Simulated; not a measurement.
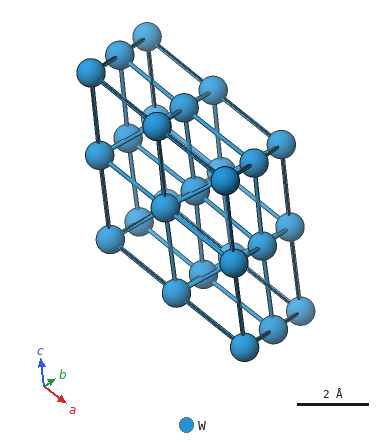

The crystal in a ball-and-stick representation, seen slightly off an axis. The frame is the unit cell; atoms at its boundary are shown with their periodic copies. Cell: a = 5.496 Å, b = 5.542 Å, c = 5.550 Å, α = 110.14°, β = 108.83°, γ = 108.83°.

What structure is drawn here?

The element is tungsten. Space group: P1, with no symmetry beyond the lattice. It is a distorted form of a body-centred cubic structure, space group Im-3m (No. 229) within 0.25 Å: body-centred cubic (W type). The cell holds eight atoms. The neighbours of W are eight W in a distorted cubic arrangement at about 2.7 to 2.8 Å. Some metal-metal contacts may not be counted. The bonds build a three-dimensional framework.

The structure comes from a measured structure from the Crystallography Open Database. The cell was then strained or its atoms displaced on purpose. The program was used for an electronic-structure calculation on it.

At this level of theory the cell isn't at rest (force components up to 1.0 eV/Å), so its distances can differ from those at equilibrium, the more so the softer the solid.

Timing: the PBE single point behind this (8 atoms in its input) took 5 min (wall time) on 2 threads of Intel Xeon at 2.5 GHz (Skylake/Cascade Lake), with a peak memory of 2.7 GiB. The host was shared with other jobs. The program was a development build.
